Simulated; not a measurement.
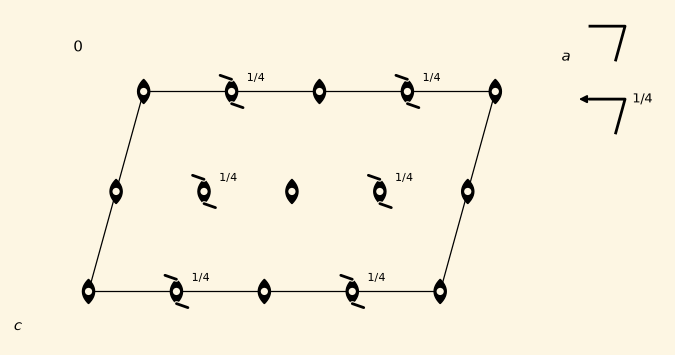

Symmetry elements of a space group, projected down b, computed from the operations of a computed or model structure of composition SiO2, which need not be its known form.

Graphical symbols as in the International Tables (origin upper left, heights as fractions; handed screw axes are marked by their printed symbols).

Q: Identify the space group.

A: No. 12, C2/m; C-centred monoclinic, point group 2/m, 8 general positions a cell.

Q: List the elements shown.

A: 2₁ axes along b at (0, 1/4), (0, 3/4), (1/2, 1/4), (1/2, 3/4); 2 axes along b at (0, 0), (0, 1/2), (1/2, 0), (1/2, 1/2); inversion centres at (0, 0), (0, 1/4; b height 1/4), (0, 1/2), (0, 3/4; b height 1/4), (1/2, 0), (1/2, 1/4; b height 1/4), (1/2, 1/2), (1/2, 3/4; b height 1/4); a mirror plane normal to b at height 0; an a glide plane normal to b at height 1/4. Heights repeat every half period; positions are (c, a) fractions, modulo 1.

The PBE cell relaxation behind this (12 atoms in its input) took 2 min (wall time) on 2 threads (processor not recorded). The program was a development build.
